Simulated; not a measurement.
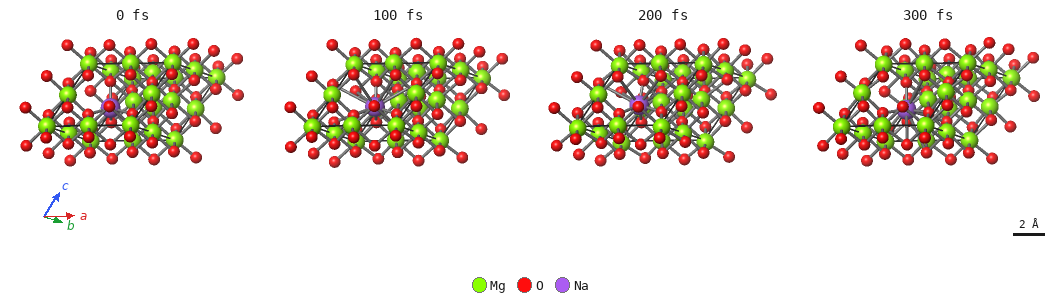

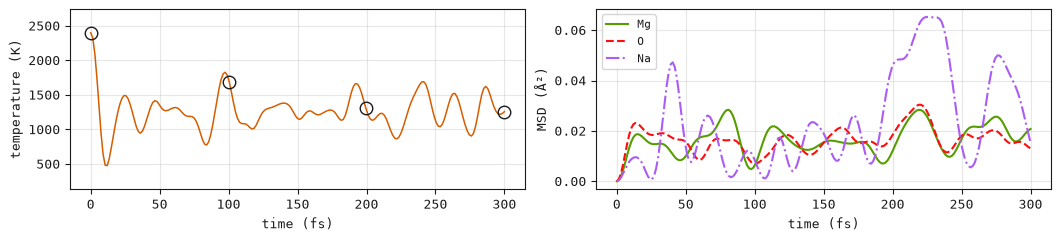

First-principles dynamics of MgO with an interstitial Na (17 atoms in the cell, charge +1), 300 fs long. Frames and the history of the run. Style: ball-and-stick. Shown: the reduced simulation cell, from a free direction. Bonds to atoms that aren't drawn are left out. Lengths and directions refer to the drawn axes.

Method: DFT PBE, scalar-relativistic, plane waves, PAW. Set-up: plane-wave cutoff 420 eV; k-point mesh 2 × 2 × 2; Fermi-Dirac smearing 0.02 eV; constant energy (NVE); velocities drawn for 2400 K; time step 1.5 fs.

What do the frames and curves show?

Answer. The mean temperature in the second half is 1272 K (standard deviation 205 K). The first frame carries almost no forces, so kinetic energy first flows into potential energy: the temperature drops from 2400 to 477 K within 12 fs, and without a thermostat its mean stays below the start. The potential energy in the second half lies on average 158 meV per atom above the first frame. Root-mean-square distances from the starting positions over the second half, with the common drift of all atoms taken out: Na 0.18 Å, O 0.14 Å, Mg 0.13 Å. That is small against the typical shortest distance between atoms in the first frame, about 1.9 Å: the atoms vibrate about their sites and the arrangement holds. The total energy stays between 0 and 26 meV per atom of its start. A straight-line fit has a slope that amounts to +24 meV per atom over 300 fs (16 % of the mean kinetic energy), and the ripple about it is 2.1 % of the kinetic energy's fluctuation. That is too much for reliable dynamics. The self-consistency threshold is loose, so the forces are noisy.

Limits of the set-up: the periodic images lie only 5.5 Å apart, so the values are limited by the cell's size; the cell is charged, on a uniform background, and energies carry no finite-size correction.

The run took 6.3 min on 1 thread of Arm Neoverse V2 (shared host), peak memory 0.43 GiB.

PAW datasets: the set soft_1.
